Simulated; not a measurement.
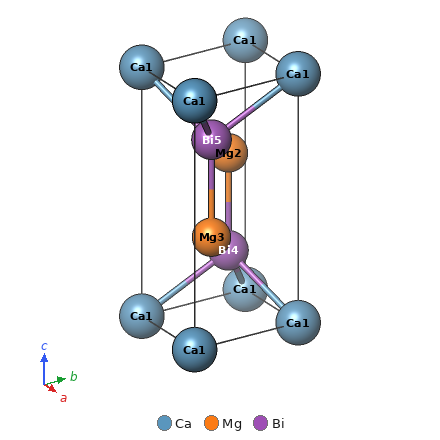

The system is CaMg2Bi2 (P-3m1, No. 164; 5 atoms in the cell); the picture shows the reference structure. The energy is mapped over the lattice constants a and c of the conventional cell. Coordinates scanned: (1) lattice constant a (and b); (2) lattice constant c. Nothing is relaxed (fractional coordinates fixed). The scan uses a 7 × 7 grid. Energies: meV/atom, counted from the lowest grid point. The band gap closes in part of the range. All numbers below come from DFT PBEsol, scalar-relativistic, plane waves, PAW. Settings: cutoff 520 eV, k-mesh 9×9×6 in the order of the run's cell vectors, fermi-dirac smearing 0.2 eV, no spin polarisation.

Its coordinates:

```yaml
crystal:
  lattice:
    - [4.73433, 0.00000, 0.00000]
    - [-2.36716, 4.10005, 0.00000]
    - [0.00000, 0.00000, 7.59879]
  atoms:
    - { symbol: Ca, position: [0.00000, 0.00000, 0.00000] }
    - { symbol: Mg, position: [0.33333, 0.66667, 0.62896] }
    - { symbol: Mg, position: [0.66667, 0.33333, 0.37104] }
    - { symbol: Bi, position: [0.33333, 0.66667, 0.23713] }
    - { symbol: Bi, position: [0.66667, 0.33333, 0.76287] }
```

The input of one point:

```yaml
crystal:
  lattice:
    - [4.7343297151, 0.0, 0.0]
    - [-2.3671648576, 4.1000498032, 0.0]
    - [0.0, 0.0, 7.5987940964]
  atoms:
    - { symbol: Ca, position: [0.0, 0.0, 0.0] }
    - { symbol: Mg, position: [0.3333333333, 0.6666666667, 0.628963797] }
    - { symbol: Mg, position: [0.6666666667, 0.3333333333, 0.371036203] }
    - { symbol: Bi, position: [0.3333333333, 0.6666666667, 0.2371340542] }
    - { symbol: Bi, position: [0.6666666667, 0.3333333333, 0.7628659458] }
basis:
  ecutwfc: 520.0
kpoints:
  mp_grid: { grid: [9, 9, 6] }
hamiltonian:
  xc: pbesol
scf:
  occupations: { method: fermi_dirac, width: 0.2 }
output:
  forces: true
  stress: true
  eigenvalues: true
```

Range: lattice constant a (and b) from 4.403 to 5.066 Å; lattice constant c from 6.991 to 8.207 Å.

Predict the map.

Answer. The lowest grid point is at lattice constant a (and b) = 4.734 Å, lattice constant c = 7.599 Å. No other kind of well shows on this grid. The highest grid point, lattice constant a (and b) = 4.403 Å, lattice constant c = 6.991 Å, lies 224 meV/atom above the lowest. Round the minimum the valley is somewhat tilted: raising lattice constant a (and b) shifts the best value of lattice constant c downwards (coupling k₁₂/√(k₁₁k₂₂) about 0.3).

```csv
"lattice constant c ↓, lattice constant a (and b) →",4.403,4.513,4.624,4.734,4.845,4.955,5.066
8.207,102,55,35,37,57,92,140
8.004,97,45,20,18,35,67,111
7.801,99,41,11,5,18,47,89
7.599,111,46,11,0,9,34,73
7.396,134,62,21,5,10,31,66
7.194,171,92,44,22,22,39,69
6.991,224,137,82,54,48,60,86
```

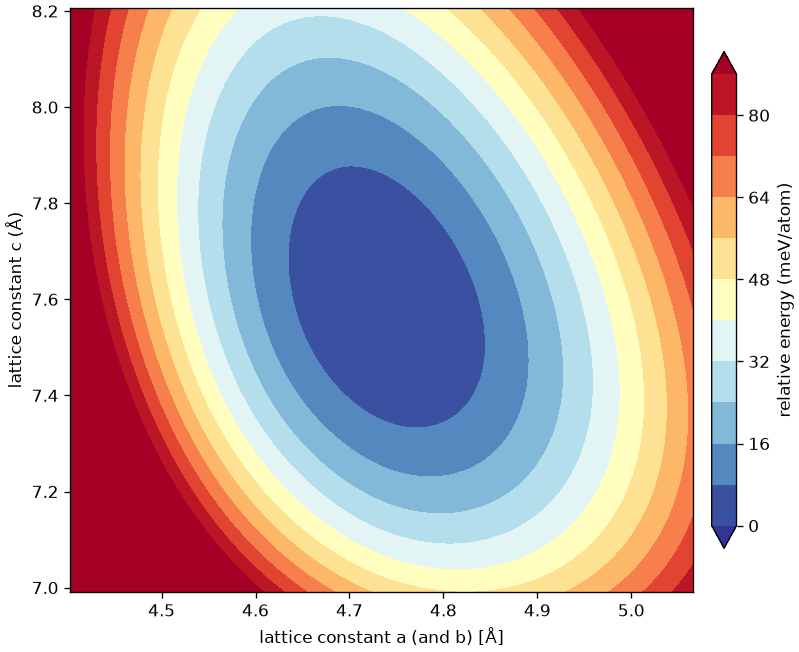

Drawn: filled contours, one colour for all values above the top of the scale. Between grid points the surface is interpolated.

The whole map (49 points run) took 16 min on 1 thread of Arm Neoverse V2, with other jobs on the host.
